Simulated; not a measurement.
TiSi

```xyz
4
Lattice="3.6324 0.0000 0.0000 0.0000 4.2352 0.0000 0.0000 0.0000 3.8039" Properties=species:S:1:pos:R:3 pbc="T T T"
Ti    0.0000    2.1176    0.0000
Ti    1.8162    0.0000    0.0000
Si    0.0000    0.0000    1.9020
Si    1.8162    2.1176    1.9020
```

Space group Cmmm; a structure from a database of computed crystals, not necessarily the ambient phase; computed pressure about 2 GPa in this cell.

Computed with Kohn-Sham DFT of a periodic cell, revPBE, built-in PAW.

Question: What will maps of the valence pseudo-density and electron localisation function show?

Answer: Ti–Si (2.85 Å): ρ is about 0.22 e/Å³ halfway; the ELF peaks at about 0.70 in the valence shell of Si, 1.0 Å from its nucleus, and is about 0.35 at the midpoint.

Question: Does the calculation give a band gap?

Answer: It has no gap at the Fermi level in this calculation.

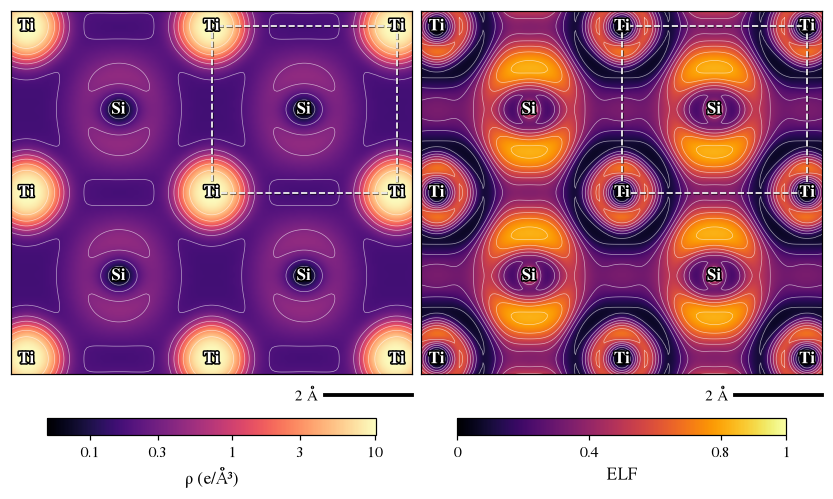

Computed valence pseudo-density and electron localisation function on the (100) plane of the conventional cell, in this order. 

In a PAW calculation such maps are meaningful between the atoms, not at the nuclei.

The revPBE band structure behind this (2 atoms in its input) took 1.9 s (wall time) on 2 threads of Arm Neoverse V1, with a peak memory of 0.31 GiB. Command: `dft run input.yaml --threads 2 --pin off --max-ram 5632MiB --backend cpu --events-out ev --progress --plain --runs-dir out`. The host was shared with other jobs. The program was a development build.
